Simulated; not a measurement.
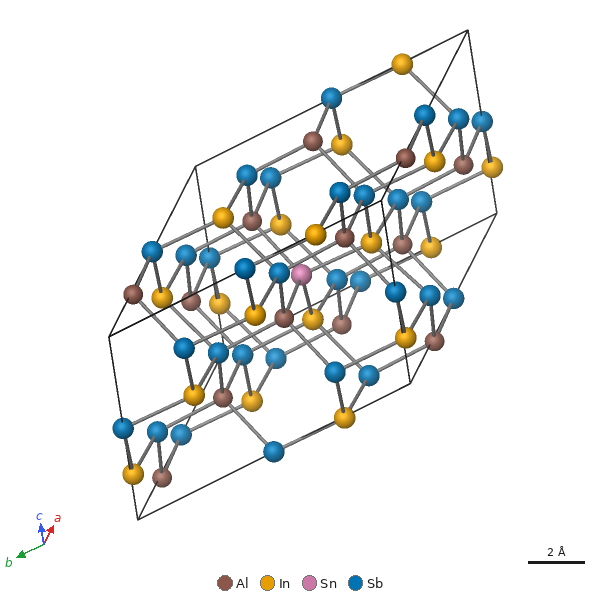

Ball-and-stick drawing of the structure, looking from a general direction. The frame is the supercell; atoms at its boundary are shown with their periodic copies. The host is AlInSb2, in a cell of 32 sites, and the cell carries a charge of -1.

Identify the point defect.

Tin on an antimony site (a substitutional impurity). It is bonded to two Al and two In in a tetrahedral arrangement (about 2.7 Å to Al, 2.8 Å to In).

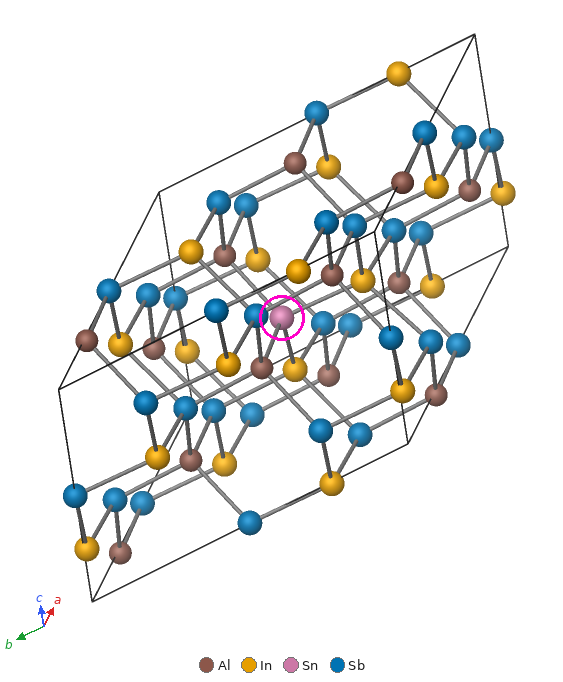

The same cell with a ring at the defect's site.

The atoms were relaxed in the host's cell with DFT PBE, scalar-relativistic, plane waves, PAW.

The PBE relaxation behind this (32 atoms in its input) took 2.8 min of wall time on 4 threads of Arm Neoverse V1, with a peak memory of 3.4 GiB. The machine was shared, so the time is rough. The program was a development build.
